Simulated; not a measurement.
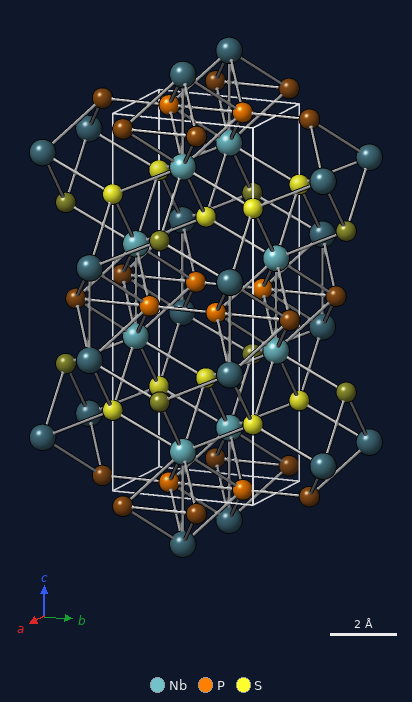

Fig. 1: The structure (ball-and-stick view of the cell 2 times as large as that of the calculation, set on its symmetry axes, seen slightly off an axis; neighbours outside the cell are drawn fainter). Near neighbours in the crystal (not all of them lie inside the picture): Nb has 1 Nb at 2.92 Å, 4 P at 2.59 Å and 4 S at 2.59 to 2.62 Å; P has 4 Nb at 2.59 Å and 2 P at 2.24 to 2.47 Å; S has 4 Nb at 2.59 to 2.62 Å.

**Wannier-function calculation of NbPS**

System: NbPS (Immm, 6 atoms in the cell).
Method: maximally localised Wannier functions of PBE bands, plane waves, PAW, no spin polarisation.

The structure derives from an entry of the Crystallography Open Database. The geometry comes from this level: r2SCAN. It belongs to a series of runs on one base structure; here: metal d.

Log
```
basis.fft_grid_basis auto: the FFT boxes are laid along the combinations [[1, -1, 0], [0, 1, 0], [0, 1, 1]] of the cell's own vectors, 5.869, 6.635 and 3.501 Å long. The dense box has 40×45×24 points. Along the cell's own vectors, as sized, it would have 45×45×45, 2.11 times as many. Of the 8 symmetry operations that the crystal satisfies within crystal.symmetry.tolerance (time reversal apart; of a slab, those that keep its plane) the dense box along the cell's own vectors carries 8, and the one as laid loses 6 of those. basis.fft_grid_basis: typed keeps the cell's own vectors: state it where this run's energies or levels are differenced outside the engine with another run's, or held beside a run that keeps those vectors. Those combinations have planes normal to reciprocal vector 3, as the cell's own vectors have. Each planar average written beside output.write_density, output.write_potential has a row for each plane of the box: 24. The volumetric files lie along those combinations, not along the cell's own vectors: a cube or XSF file states them, and fields.json those of NumPy files.
scf.n_extra_bands = 6 over 24 filled bands (N_el = 48.0): the run solves 30 bands
Engine: dft, x86_64-unknown-linux-gnu
Pseudopotentials: kind: paw
Pseudopotential: Nb, paw, valence charge 13, recommended cutoff 420 eV (normal), Nb.paw
Pseudopotential: P, paw, valence charge 5, recommended cutoff 420 eV (normal), P.paw
Pseudopotential: S, paw, valence charge 6, recommended cutoff 420 eV (normal), S.paw
Functional definition: PBE
  parameter kappa = 0.804
  parameter beta = 0.06672455060314922
  exchange = pbe_x(kappa = kappa, mu = beta*pi^2/3)
  correlation = pbe_c(beta = beta)
Crystal: 6 atoms, lattice volume = 98.130 Å³
Basis set: ecut = 420 eV, 1913 PW (Γ), FFT grids on a1−a2, a2, a2+a3
Bands: 30, of which v1, the nominal top of the filled ones, is band 24 counted from 1 (23 counted from 0)
Symmetry: 8 space group operations
Space group: Immm (ITA 71), of the structure as read, at distance tolerance 4.6e-5 Å
k-points: 95 of 512
Non-local potential: Nb, projectors of the file, l = 0: 3, l = 1: 2, l = 2: 2, l = 3: 1
Non-local potential: P, projectors of the file, l = 0: 2, l = 1: 2, l = 2: 2
Non-local potential: S, projectors of the file, l = 0: 2, l = 1: 2, l = 2: 2
PAW form: soft (Blöchl's): semilocal exchange-correlation on the pseudo side does not see the compensation charge
PAW one-centre angular grid: Nb, 590 points (default); XC on 64 Gauss nodes
PAW one-centre angular grid: P, 110 points (default); XC on 64 Gauss nodes
PAW one-centre angular grid: S, 110 points (default); XC on 64 Gauss nodes
Initial density: superposition of atomic densities (neutral atoms: chi_scale 0, normalization atom), corrected by the library's trained network
Initial wavefunctions: pseudopotential atomic-orbital guess
Functional: x = pbe(κ = 0.804, μ = 0.2195149727645171), c = pbe(β = 0.06672455060314922)
SCF iter   1: F=—  HF=-12425.135164 eV  |F-HF|=—  |Δ(HF+E_count)|=         —  Δρ=5.66e-3  dr2=1.44e-2  ethr=1.77e-3  ⟨swp⟩=6.7  Hψ=14200  notcnv=0
preconditioner: auto → Kerker (q_TF=auto, 2.422 Å⁻¹)  [metal: Δε(μ)=0.003 eV  Ē_g=7.524 eV  σ=0.020 eV  W_gap=0.03  n_scr=24 (ndim 8)  ℏωp=21.2 eV  f_vac=0.000  D(μ)=3.47/eV (n_scr^D=32)]
SCF iter   2: F=—  HF=-12425.138674 eV  |F-HF|=—  |Δ(HF+E_count)|=   3.51e-3  Δρ=3.15e-3  dr2=4.46e-3  ethr=2.99e-5  ⟨swp⟩=2.0  Hψ=4237  notcnv=0  defer=58
SCF iter   3: F=—  HF=-12425.141067 eV  |F-HF|=—  |Δ(HF+E_count)|=   2.39e-3  Δρ=3.32e-4  dr2=7.03e-5  ethr=9.30e-6  ⟨swp⟩=2.6  Hψ=5096  notcnv=0  defer=58
SCF iter   4: F=—  HF=-12425.141095 eV  |F-HF|=—  |Δ(HF+E_count)|=   2.81e-5  Δρ=7.56e-5  dr2=6.00e-6  ethr=1.46e-7  ⟨swp⟩=2.4  Hψ=4719  notcnv=0  defer=58
SCF iter   5: F=—  HF=-12425.141097 eV  |F-HF|=—  |Δ(HF+E_count)|=   1.42e-6  Δρ=2.13e-5  dr2=5.72e-7  ethr=1.25e-8  ⟨swp⟩=2.7  Hψ=4549  notcnv=0  defer=58
SCF iter   6: F=-12425.141097 eV  HF=-12425.141097 eV  |F-HF|=7.86e-9  |Δ(HF+E_count)|=   1.34e-7  Δρ=4.84e-6  dr2=4.09e-8  ethr=2.08e-10  ⟨swp⟩=5.7  Hψ=7591  notcnv=0
SCF 1 converged in 6 iterations: F = -12425.141097 eV  dr2 = 4.09e-8
  greatest PAW one-centre occupation: 0.998 electrons in one spin orbital (limit 2), on the Nb atom at site 1 (counted from 0), in its partial waves of l = 0
```

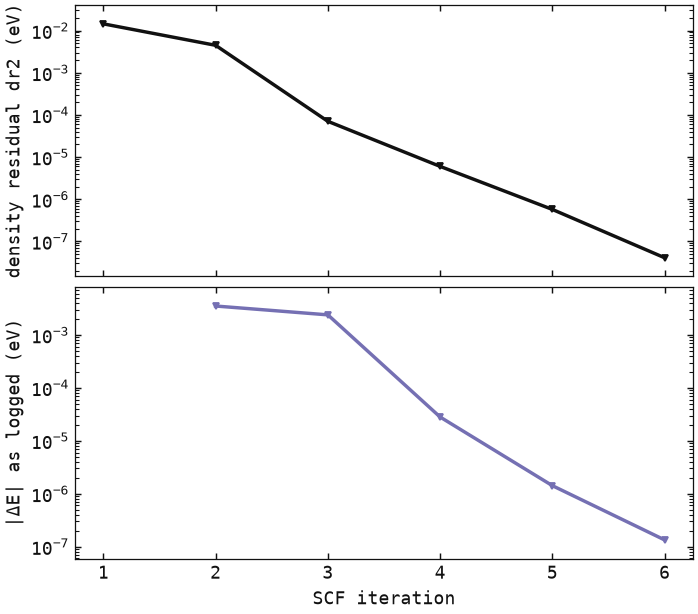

Fig. 2: Convergence of the self-consistent field: density residual dr2 and size of the energy change against the SCF iteration. The residual falls at every step.

```
NSCF: frozen V_eff on 114 k-points
NSCF: frozen V_eff on 49 k-points
WARN: eigensolver did not converge in 32 slots of this pass, the one above among them; of largest residual over every band (k=46): 1 band(s) unlocked (lowest unlocked band 29, counted from 0; max residual 6.31e-3 eV among the unlocked bands, 6.31e-3 eV over every band); of lowest unlocked band (k=1): band 29
the Wannier pass solved 49 of the 216 points of its mesh, and has the states at the others by symmetry: states obtained by the crystal's operations at points that were solved too leave a residual of 3.61e-13 eV (read by the count's bands and the next), within 1.11e-5 eV
NSCF: frozen V_eff on 49 k-points
the Wannier pass solved 49 of the 216 points of its mesh, and has the states at the others by symmetry: states obtained by the crystal's operations at points that were solved too leave a residual of 3.59e-13 eV (read by the count's bands and the next), within 1.11e-5 eV
SCF converged after 6 iterations
Free energy (F): -12425.141097 eV
Harris-Foulkes:  -12425.141097 eV  (|F-HF|=7.86e-9)
Internal energy: -12425.136299 eV  (E = F + TS)
E sigma→0 (E₀):  -12425.138698 eV
Entropy (-TS):   -0.004798 eV (-0.800 meV/atom)
Fermi energy:    13.291075 eV
--- Per-component energies (eV) ---
  E_band       = -161.416117
  E_kinetic    = 1148.015422
  E_local      = -2144.766096  (includes V_loc(G=0)·N_el)
  E_nonlocal   = 360.917617
  E_hartree    = 720.112591
  E_xc         = -671.952519
  E_vxc        = -727.468376  (∫ρ·V_xc dr)
  E_paw        = -8485.031051  (= ΣΔE_a)
  E_vpaw       = -238.338435  (= ΣTr[D̂ρ^β])
  E_aug_tail   = 0.000025  (compensation charges beyond the density's cutoff)
  E_ewald      = -3352.432288
  E_smearing   = -0.004798  (= −TS)
  E_closure    = 0.000000  (closes the sum)
  Σ components = -12425.141097   (vs F -12425.141097, Δ=0.00e0)
--- Band table (eV; the first three rows and the last of 95) ---
  k-point 0: bands = ["-42.5754", "-42.5303", "-18.8249", "-18.7452", "-18.7039", "-18.5980", "-18.5489", "-18.3767", "-1.9357", "0.2904", "0.6196", "4.7768", "5.4861", "6.1443", "6.9038", "8.9385", "9.4056", "9.4976", "10.8962", "11.1644", "11.2194", "11.3962", "12.1175", "12.7984", "13.2781", "13.5494", "14.6392", "15.0207", "15.1430", "15.1771"]
  k-point 1: bands = ["-42.5739", "-42.5291", "-18.8181", "-18.7446", "-18.7022", "-18.6247", "-18.5716", "-18.3758", "-1.6923", "0.3469", "0.5410", "3.9143", "6.2652", "6.5768", "7.2142", "8.7764", "9.2435", "9.2768", "10.5361", "10.7095", "11.1164", "11.1544", "11.3967", "12.5050", "13.6615", "13.7203", "14.8967", "15.0251", "15.3469", "15.5177"]
  k-point 2: bands = ["-42.5702", "-42.5260", "-18.8012", "-18.7436", "-18.6980", "-18.6879", "-18.6257", "-18.3738", "-1.0358", "0.3588", "0.5244", "3.0042", "6.9004", "7.1683", "7.7938", "8.4555", "8.8013", "9.1856", "9.5567", "10.2105", "10.4817", "10.8331", "10.9566", "12.5687", "13.7614", "14.3654", "14.7834", "15.3930", "15.4992", "15.7287"]
  k-point 94: bands = ["-42.5740", "-42.5318", "-18.7963", "-18.7578", "-18.6911", "-18.6033", "-18.5435", "-18.4081", "-1.4240", "-0.6974", "0.7684", "4.7867", "6.1203", "6.8449", "8.0319", "8.3656", "8.6870", "8.7412", "10.0142", "10.9000", "11.3643", "11.3812", "11.6769", "12.0156", "12.8905", "14.5196", "14.7826", "14.8985", "15.7721", "16.2060"]
Wannier search: line search 1 of at most 3000: gauge-dependent spread (as the search counts it) 1.1013717 Å², largest recent change 1.8e-1 Å² and fall left 1.3e-4 Å² against conv_tol 1.0e-8 Å², 0 stops escaped
WARN: [file] 16 periodic images of 16 elements of H(R) lie 4.88e-4 to 1.95e-3 Å beyond their element's nearest image, near the 9.77e-4 Å window within which an element is shared among its images; whether they share it moves the interpolated H(k) by 1.5e-2 eV (Frobenius norm, root mean square over the Brillouin zone); at the model's own mesh points H(k) does not change
```

File rho_z.tsv
```
# z_ang	rho[e/angstrom^3]
# format = dft-planar-average/11
# lattice	-1.750590189	2.355083850	5.950470437
# lattice	1.750590189	-2.355083850	5.950470437
# lattice	1.750590189	2.355083850	-5.950470437
# sites	6
# site	41	1.750590189	-0.000000000	4.492647059
# site	41	0.000000000	2.355083850	1.457823378
# site	15	1.750590189	1.119631915	0.000000000
# site	15	0.000000000	1.235451935	5.950470437
# site	16	0.000000000	0.000000000	9.358681850
# site	16	0.000000000	0.000000000	2.542259025
0.000000	3.786360e-1
0.276445	3.796305e-1
0.552891	3.812244e-1
0.829336	3.813333e-1
1.105781	3.817995e-1
1.382227	3.905960e-1
1.658672	4.180885e-1
1.935117	4.696148e-1
2.211563	5.394491e-1
2.488008	6.115636e-1
2.764453	6.686801e-1
3.040899	7.021417e-1
3.317344	7.126406e-1
3.593789	7.021417e-1
3.870235	6.686801e-1
4.146680	6.115636e-1
4.423125	5.394491e-1
4.699571	4.696148e-1
4.976016	4.180885e-1
5.252461	3.905960e-1
5.528907	3.817995e-1
5.805352	3.813333e-1
6.081797	3.812244e-1
6.358243	3.796305e-1
```

File wannier.spreads.toml
```
omega_i_ang2 = 41.25700740504368
omega_d_ang2 = 0.07344129361901347
omega_od_ang2 = 0.9703564945504392
omega_total_ang2 = 42.30080519321313
least_projectability = 0.29805803131627867
b_vectors_match_mmn = true
n_iter = 25
converged = true
rejected_fitted_steps = 1

[[wannier]]
r = [1.7505901915234656, -0.000000000014092406499808554, 4.55877222529156]
spread = 3.5122886769943626

[[wannier]]
r = [0.00000000400787971621448, 2.355083849792891, 1.3916982117527645]
spread = 3.512288678214837

[[wannier]]
r = [1.7505901907644439, 0.00000000001959197639123119, 4.454841824968043]
spread = 4.176082465580588

[[wannier]]
r = [0.000000002305038689844114, 2.3550838498272713, 1.49562861207305]
spread = 4.176082465963022

[[wannier]]
r = [1.8679926597586831, -0.000000000049742459953475956, 4.592251939652642]
spread = 4.335366157058232

[[wannier]]
r = [0.11740247138068702, 2.3550838498378615, 1.358218500991057]
spread = 4.335366157316116

[[wannier]]
r = [-0.11740247143025119, 2.355083849828827, 1.3582184999514497]
spread = 4.335366160107413

[[wannier]]
r = [1.633187717834335, -0.000000000002601048958211411, 4.592251933493705]
spread = 4.335366160543845

[[wannier]]
r = [-0.000000006590304080881206, 2.3550838498129867, 1.47498195233706]
spread = 4.791299133971202

[[wannier]]
r = [1.750590183347561, -0.000000000010469223536357783, 4.475488484561994]
spread = 4.791299137464954

[[curvature_check]]
after_line_search = 11
omega_tilde_before_ang2 = 1.0758122873651408
krylov_steps = 47
lowest_ritz_value_ang2 = -0.06440519152613426
residual_ang2 = 2.0862688350490033e-17
settled = true
first_negative_step = 3
curvature_along_ang2 = -0.06427352401279911
angle_rad = 0.8071201323054943
omega_tilde_after_ang2 = 1.0596300341709894
outcome = "escaped"

[[curvature_check]]
after_line_search = 25
omega_tilde_before_ang2 = 1.0437977881694527
krylov_steps = 63
lowest_ritz_value_ang2 = 0.05284235317839641
residual_ang2 = 2.987587781666457e-10
settled = true
outcome = "no-negative-curvature"
```

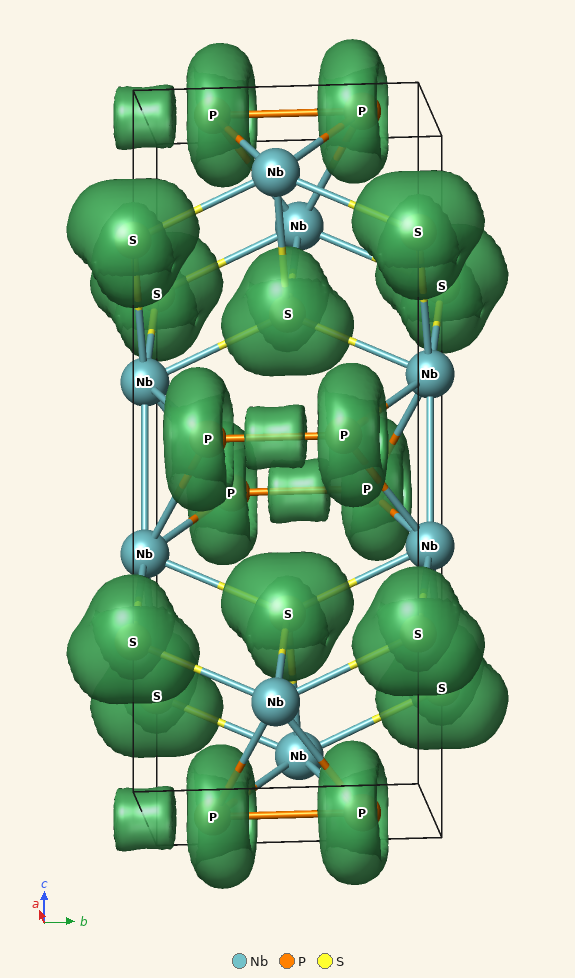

Fig. 3: Isosurface of the electron localisation function at 0.75 (green), seen at an oblique angle. Only the valence region is drawn (cores and ρ < 0.01 e/Å³ removed). Sticks mark near contacts. The outline is the cell set on symmetry axes. Values along the shortest contacts: P–P (2.24 Å): the ELF peaks at about 0.90 between the atoms, which marks a shared electron pair. Nb–P (2.59 Å): the ELF is about 0.40 at the midpoint. Core electrons are frozen (PAW), so the fields are smoothed inside the atomic spheres.

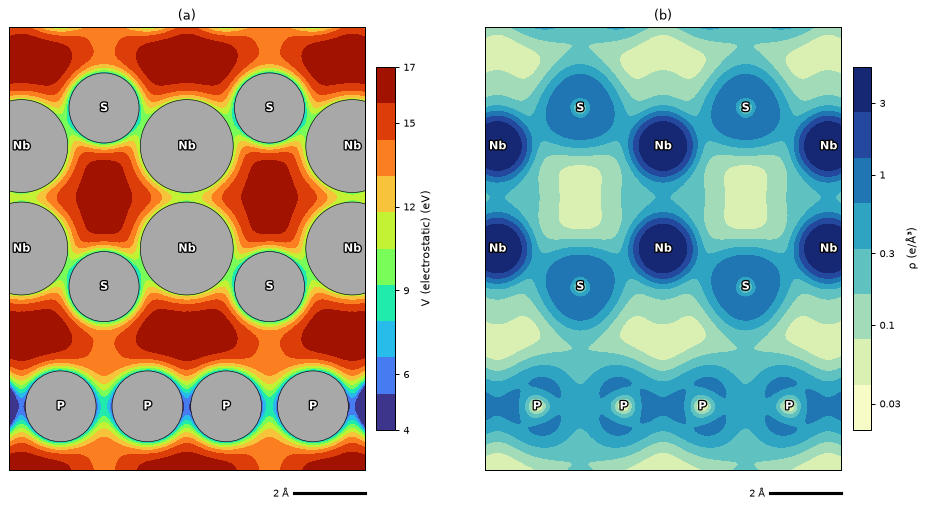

Fig. 4: (a) electrostatic potential (local pseudopotential plus Hartree) felt by an electron; (b) valence electron density on the (100) plane of the conventional cell. Grey discs, where drawn, cover atomic cores. P–P (2.24 Å): ρ is about 0.72 e/Å³ halfway, a local maximum along the line. Nb–S (2.59 Å): the density is about 0.42 e/Å³ at the midpoint. Nb–Nb (2.92 Å): ρ at the midpoint is about 0.33 e/Å³. P–P (2.47 Å): the density is about 0.4 e/Å³ at the midpoint. Away from the nuclei the density in this plane falls to 0.05 e/Å³ at its lowest. Outside the cores the potential energy rises away from the atoms and is highest about 1.9 Å from the nearest atoms; outside the discs it spans about 12 eV, and its zero is arbitrary.

The run was set up as follows.

Input file
```yaml
crystal:
  lattice:
    - [-1.7505901886, 2.3550838498, 5.9504704371]
    - [1.7505901886, -2.3550838498, 5.9504704371]
    - [1.7505901886, 2.3550838498, -5.9504704371]
  atoms:
    - { symbol: Nb, position: [0.377503519, 0.877503519, 0.5] }
    - { symbol: Nb, position: [0.622496481, 0.122496481, 0.5] }
    - { symbol: P, position: [0.2377053188, 0.5, 0.7377053188] }
    - { symbol: P, position: [0.7622946812, 0.5, 0.2622946812] }
    - { symbol: S, position: [0.7863816776, 0.7863816776, 0.0] }
    - { symbol: S, position: [0.2136183224, 0.2136183224, 0.0] }
kpoints:
  mp_grid: { grid: [8, 8, 8] }
  band_path:
    path:
      - [[0.0, 0.0, 0.0], [0.5, 0.5, -0.5], [0.2716374653334, 0.7283625346666, -0.2716374653334]]
      - [[-0.2716374653334, 0.2716374653334, 0.2716374653334], [0.0, 0.0, 0.0], [0.2891606735926, -0.2891606735926, 0.2891606735926]]
      - [[0.7108393264074, 0.2891606735926, -0.2891606735926], [0.5, 0.5, -0.5]]
      - [[0.0, 0.0, 0.0], [1.540621477159e-17, 0.5, 1.993328168912e-17], [0.25, 0.25, 0.25], [0.5, -1.993328168912e-17, 1.993328168912e-17], [0.0, 0.0, 0.0], [4.150111519657e-17, 5.640434550318e-18, 0.5], [0.25, 0.25, 0.25]]
    npoints: 10
hamiltonian:
  xc: pbe
scf:
  occupations: { method: fermi_dirac, width: 0.02 }
  n_extra_bands: 6
output:
  forces: false
  stress: false
  eigenvalues: true
  wannier:
    kmesh: [6, 6, 6]
    projections: [{ species: Nb, l: d, shell: 4 }]
    minimise: true
    write_hr: true
    conv_tol: 1.0e-08
    max_iter: 3000
  write_density: true
  write_potential: true
  elf: true
  volumetric_format: npy
```

File wannier.win
```
! dft wannier90 interface
! projections by site (counted from 0) and shell: 0 4D, 1 4D
! states of the run's bands (counted from 1): combinations of 13-34
! their least projectability: 0.2981
num_bands = 10
num_wann  = 10
num_iter  = 2000
conv_tol = 1e-8
conv_window = 5
guiding_centres = true
shell_list = 2 3 1
ws_search_size = 2 2 3
write_hr = true

begin unit_cell_cart
Ang
            -1.7505901886             2.3550838498             5.9504704371
             1.7505901886            -2.3550838498             5.9504704371
             1.7505901886             2.3550838498            -5.9504704371
end unit_cell_cart

begin atoms_frac
Nb               0.377503519              0.877503519                      0.5
Nb               0.622496481              0.122496481                      0.5
P               0.2377053188                      0.5             0.7377053188
P               0.7622946812                      0.5             0.2622946812
S               0.7863816776             0.7863816776                      0.0
S               0.2136183224             0.2136183224                      0.0
end atoms_frac

mp_grid = 6 6 6
```

Launch command:
```bash
dft run input.yaml --threads 2 --pin off --max-ram 20275MiB --backend cpu --events-out ev --progress --plain --runs-dir out
```

Summary

- outcome: converged
- space group (tolerance 0.01 Å): Immm (71)
- electrons treated: 48
- free energy: −12425.1411 eV
- total spread of the Wannier functions: 42.301 Å²
- Fermi energy: 13.291 eV
- band gap: none (metallic)
- hardware: 2 threads of AMD EPYC (Zen 3), 144 GiB of memory available, shared host
- wall time: 21 s (CPU time 36 s)
- peak memory: 0.89 GiB

Remarks

The program warns: the eigensolver left some states unconverged.
